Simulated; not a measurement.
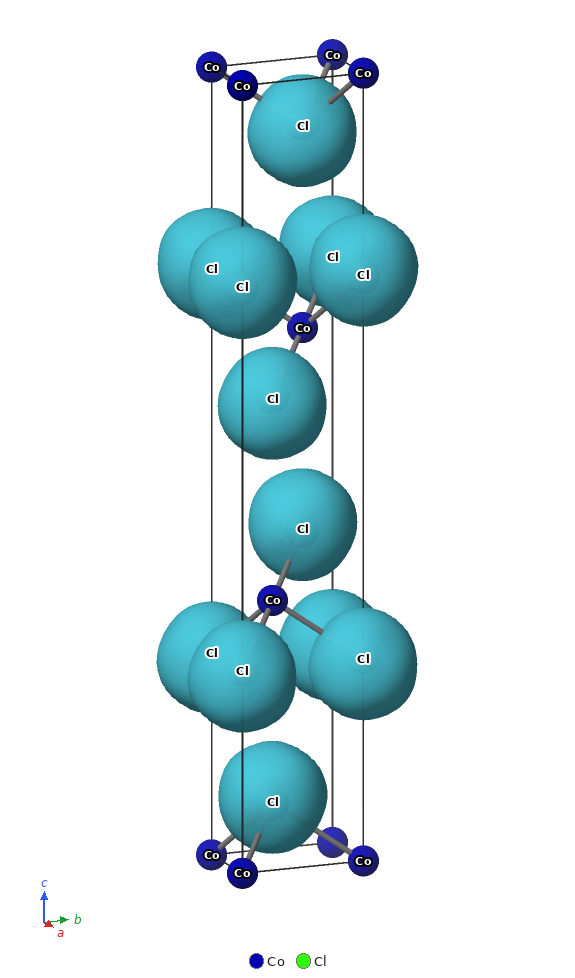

CoCl2. Isosurface of the electron localisation function at 0.65 (cyan), seen slightly off an axis. Only the valence region is drawn (cores and ρ < 0.01 e/Å³ removed). Sticks mark near contacts.

Space group R-3m; spin-polarised.

The calculation used DFT PBE+D3(BJ), scalar-relativistic, plane waves, PAW.

In a PAW calculation such maps are meaningful between the atoms, not at the nuclei.

Q: What do the ELF domains correspond to?

A: The surface consists of six regions wrapped around Cl (the valence shell of each), counted in one cell of 9 atoms. Regions shared between cells count once. Along the contacts the grid gives the following. Co–Cl (2.42 Å): the ELF peaks at about 0.85 in the valence shell of Cl, 0.8 Å from its nucleus, and is about 0.40 at the midpoint.

Run time: the PBE+D3(BJ) cell relaxation behind this (3 atoms in its input) needed 3.3 min (wall time) on one thread (processor not recorded). The program was a development build.
